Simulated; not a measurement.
## Ni₂Ge: single-point calculation (part 2 of 2)

Continued. System: Ni₂Ge (P3m1, 12 atoms in the cell). Method: DFT r2SCAN, scalar-relativistic, plane waves, PAW, no spin polarisation; cutoff 500 eV, 14×14×5 k-mesh, Gaussian smearing of 0.15 eV. The structure derives from a Materials Project entry. It belongs to a series of runs on one base structure; here: the crystal opened by +1.00 A across the cut.

Geometry of the input (Å; fractional positions):
```
-3.9781  0.0000  0.0000
-1.9891  -3.4452  0.0000
0.0000  0.0000  11.0748
Ni 0.6667  0.6667  0.0569
Ni 0.6667  0.6667  0.5117
Ni 0.3333  0.3333  0.2843
Ni 0.3333  0.3333  0.7391
Ni 1.0000  1.0000  0.8528
Ni 1.0000  1.0000  0.3980
Ni 1.0000  1.0000  0.1706
Ni 1.0000  1.0000  0.6254
Ge 0.6667  0.6667  0.2843
Ge 0.6667  0.6667  0.7391
Ge 0.3333  0.3333  0.0569
Ge 0.3333  0.3333  0.5117
```

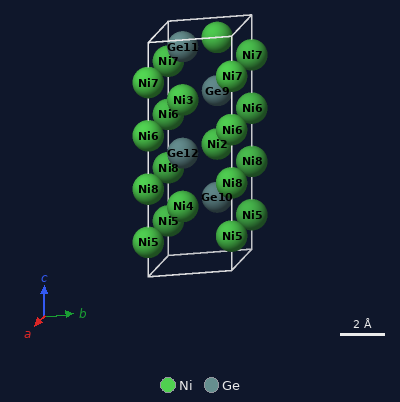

Fig. 1: The structure as given in the input (spheres-only view of the cell of the calculation, set on other vectors, seen slightly off an axis; atoms are numbered from 1 in the order of the input). An atom can appear more than once, as a periodic image.

**The program's output, continued**
```
--- Per-component energies (eV) ---
  E_band       = -2984.184114
  E_kinetic    = 2725.052658
  E_local      = -40728.932826  (includes V_loc(G=0)·N_el)
  E_nonlocal   = 6854.603360
  E_hartree    = 17583.090002
  E_xc         = -905.385708
  E_vxc        = -1206.221990  (∫ρ·V_xc dr)
  E_paw        = -21340.016081  (= ΣΔE_a)
  E_vpaw       = -5879.547151  (= ΣTr[D̂ρ^β])
  E_aug_tail   = 0.001917  (compensation charges beyond the density's cutoff)
  E_vtau       = 84.670069  (kinetic-family band-sum trace: ∫τ·v_τ [+ j·A + Jᵃ·Aᵃ] dr)
  E_ewald      = -28156.749275
  E_core_change = -6.743612  (= ΣΔE_core)
  E_smearing   = -0.082745  (= −TS)
  E_closure    = -0.000000  (closes the sum)
  Σ components = -63975.162310   (vs F -63975.162310, Δ=0.00e0)
--- Forces (eV/Å), atoms counted from 1 ---
  atom   1  Ni     0.00000000     0.00000000    -0.16635603
  atom   2  Ni    -0.00000000     0.00000000    -0.00618301
  atom   3  Ni     0.00000000     0.00000000    -0.03460831
  atom   4  Ni    -0.00000000     0.00000000    -0.06487620
  atom   5  Ni     0.00000000     0.00000000     0.41795356
  atom   6  Ni     0.00000000     0.00000000     0.13089351
  atom   7  Ni     0.00000000    -0.00000000    -0.69839391
  atom   8  Ni    -0.00000000     0.00000000     0.17731963
  atom   9  Ge    -0.00000000     0.00000000    -0.26752855
  atom  10  Ge    -0.00000000     0.00000000     0.93417502
  atom  11  Ge     0.00000000     0.00000000    -0.59227284
  atom  12  Ge     0.00000000     0.00000000     0.16990717
  max |Σ_I F_I| component: 3.01e-5 eV/Å
--- Stress (GPa, compression-positive) ---
       -4.073599       0.000000       0.000000
        0.000000      -4.073599      -0.000000
       -0.000000      -0.000000      -7.130265
  P = ⅓ Tr σ = -5.0925 GPa (-50.925 kbar)
--- Band table (eV; the first three rows and the last of 104) ---
  k-point 0: bands = ["-91.0765", "-91.0730", "-90.8296", "-90.8034", "-90.7407", "-90.7263", "-90.7207", "-90.2390", "-50.0611", "-50.0611", "-50.0591", "-50.0591", "-49.9541", "-49.9473", "-49.8659", "-49.8659", "-49.8422", "-49.8422", "-49.7044", "-49.6880", "-49.6880", "-49.6727", "-49.6727", "-49.6711", "-49.6540", "-49.6540", "-49.6248", "-49.5894", "-49.5630", "-49.2493", "-49.1569", "-49.1569", "-9.5691", "-9.5551", "-9.5344", "-9.5344", "-9.5170", "-9.5170", "-9.5059", "-9.5059", "-9.4983", "-9.4983", "-9.3580", "-9.3213", "-9.3213", "-9.2937", "-9.2937", "-9.2652", "-9.2212", "-9.2212", "-9.1811", "-9.1811", "2.7472", "3.8468", "4.9113", "6.5995", "9.8477", "11.0175", "11.0175", "11.3625", "11.3625", "11.7815", "11.7815", "11.8037", "12.0174", "12.2630", "12.2630", "12.7524", "12.7524", "12.8266", "12.9644", "12.9644", "13.0025", "13.0025", "13.7504", "13.7504", "14.1051", "14.1222", "14.1222", "14.2925", "14.5783", "14.6178", "14.6178", "14.7056", "14.7056", "14.7424", "14.7424", "14.7706", "14.7706", "14.8462", "14.9944", "14.9944", "15.0344", "15.0344", "15.4249", "15.4249", "15.7546", "17.1198", "17.5371", "18.7297", "18.8780", "18.8780", "18.9575", "19.2285", "19.2285", "19.2359", "19.2359", "19.5945", "19.5945", "19.9427", "20.5812", "20.5812", "20.6834", "20.8460", "20.8460", "21.2211", "21.7134", "21.7134", "22.9705", "23.9729"]
  k-point 1: bands = ["-91.0765", "-91.0730", "-90.8296", "-90.8034", "-90.7407", "-90.7263", "-90.7207", "-90.2390", "-50.0611", "-50.0611", "-50.0591", "-50.0591", "-49.9541", "-49.9473", "-49.8659", "-49.8659", "-49.8422", "-49.8422", "-49.7044", "-49.6880", "-49.6880", "-49.6727", "-49.6727", "-49.6711", "-49.6540", "-49.6540", "-49.6248", "-49.5894", "-49.5630", "-49.2493", "-49.1569", "-49.1569", "-9.5691", "-9.5551", "-9.5344", "-9.5344", "-9.5170", "-9.5170", "-9.5059", "-9.5059", "-9.4983", "-9.4983", "-9.3580", "-9.3213", "-9.3213", "-9.2937", "-9.2937", "-9.2652", "-9.2212", "-9.2212", "-9.1811", "-9.1811", "2.7607", "3.7759", "5.0470", "6.4756", "9.9992", "11.0188", "11.0188", "11.3551", "11.3551", "11.4642", "11.8009", "11.8009", "12.2386", "12.2386", "12.2486", "12.7696", "12.7696", "12.8629", "12.9585", "12.9585", "13.0028", "13.0028", "13.7426", "13.7426", "14.0553", "14.1514", "14.1514", "14.3130", "14.5752", "14.5752", "14.5906", "14.7058", "14.7058", "14.7434", "14.7434", "14.7578", "14.7578", "14.8605", "15.0071", "15.0071", "15.0667", "15.0667", "15.4120", "15.4120", "15.7986", "16.8230", "17.7648", "18.6870", "18.7909", "18.8817", "18.8817", "19.2104", "19.2104", "19.2616", "19.2617", "19.6068", "19.6068", "20.1324", "20.5450", "20.5450", "20.6392", "20.7300", "20.7300", "21.5271", "21.9676", "21.9676", "22.8673", "24.1227"]
  k-point 2: bands = ["-91.0764", "-91.0730", "-90.8296", "-90.8034", "-90.7407", "-90.7263", "-90.7207", "-90.2390", "-50.0611", "-50.0611", "-50.0591", "-50.0591", "-49.9541", "-49.9473", "-49.8659", "-49.8659", "-49.8422", "-49.8422", "-49.7044", "-49.6880", "-49.6880", "-49.6727", "-49.6727", "-49.6711", "-49.6540", "-49.6540", "-49.6248", "-49.5894", "-49.5630", "-49.2493", "-49.1569", "-49.1569", "-9.5691", "-9.5551", "-9.5344", "-9.5344", "-9.5170", "-9.5170", "-9.5059", "-9.5059", "-9.4983", "-9.4983", "-9.3580", "-9.3213", "-9.3213", "-9.2937", "-9.2937", "-9.2652", "-9.2212", "-9.2212", "-9.1811", "-9.1811", "2.7844", "3.6761", "5.2940", "6.2362", "10.3396", "11.0208", "11.0208", "11.0284", "11.3436", "11.3436", "11.8351", "11.8351", "12.1974", "12.1974", "12.3969", "12.7978", "12.7978", "12.9374", "12.9472", "12.9472", "13.0031", "13.0031", "13.7313", "13.7313", "13.9911", "14.2088", "14.2088", "14.3181", "14.4979", "14.4979", "14.6214", "14.7070", "14.7070", "14.7431", "14.7431", "14.7481", "14.7481", "14.8795", "15.0114", "15.0114", "15.1274", "15.1274", "15.3864", "15.3864", "15.9331", "16.4314", "18.0499", "18.4018", "18.8028", "18.8883", "18.8883", "19.1826", "19.1826", "19.3137", "19.3137", "19.6117", "19.6117", "19.9997", "20.4880", "20.4880", "20.6043", "20.6043", "21.1618", "21.7384", "22.4329", "22.4329", "22.8669", "23.6168"]
  k-point 103: bands = ["-91.0763", "-91.0728", "-90.8294", "-90.8031", "-90.7409", "-90.7265", "-90.7209", "-90.2390", "-50.0625", "-50.0615", "-50.0606", "-50.0594", "-49.9555", "-49.9492", "-49.8673", "-49.8659", "-49.8439", "-49.8430", "-49.7005", "-49.6921", "-49.6875", "-49.6728", "-49.6715", "-49.6682", "-49.6585", "-49.6525", "-49.6240", "-49.5877", "-49.5609", "-49.2490", "-49.1569", "-49.1569", "-9.5630", "-9.5507", "-9.5399", "-9.5285", "-9.5164", "-9.5150", "-9.5111", "-9.5096", "-9.5018", "-9.4989", "-9.3508", "-9.3237", "-9.3229", "-9.2970", "-9.2933", "-9.2587", "-9.2236", "-9.2226", "-9.1843", "-9.1812", "5.6120", "5.8517", "6.2447", "6.6068", "9.0907", "9.6024", "9.8424", "10.1138", "10.5329", "10.8616", "11.4163", "12.1153", "12.2338", "12.3498", "12.4980", "12.5689", "13.0087", "13.1121", "13.2278", "13.2539", "13.3064", "13.4377", "13.5923", "13.6196", "13.6758", "13.6993", "13.7302", "13.8290", "13.8807", "14.0005", "14.1271", "14.2495", "14.3124", "14.3470", "14.3801", "14.4682", "14.4802", "14.5896", "14.5950", "14.6453", "14.7241", "14.8770", "14.9086", "14.9489", "15.0702", "15.1151", "15.1495", "15.4346", "15.7087", "15.8887", "16.0211", "16.3301", "17.4248", "17.9204", "18.8254", "19.1674", "19.9839", "21.8722", "22.8147", "23.0571", "23.5358", "23.9488", "24.4516", "24.6360", "24.8067", "25.0197", "25.4206", "25.6359"]
```

**Summary**

| quantity | value |
| --- | --- |
| outcome | converged |
| space group (tolerance 0.01 Å) | P3m1 (156) |
| electrons treated | 200 |
| free energy | −63975.1623 eV |
| Fermi energy | 15.963 eV |
| gap on the k-point mesh | none (metallic) |
| pressure | −5.09 GPa |
| largest force (length of the vector) | 0.934 eV/Å |
| hardware | 2 threads of Intel Xeon @ 2.50GHz (Skylake/Cascade Lake), 189 GiB of memory available, shared host |
| wall time | 8.8 min (CPU time 17 min) |
| peak memory | 2 GiB |

The run has no spin polarisation, so a magnetic state may lie lower.
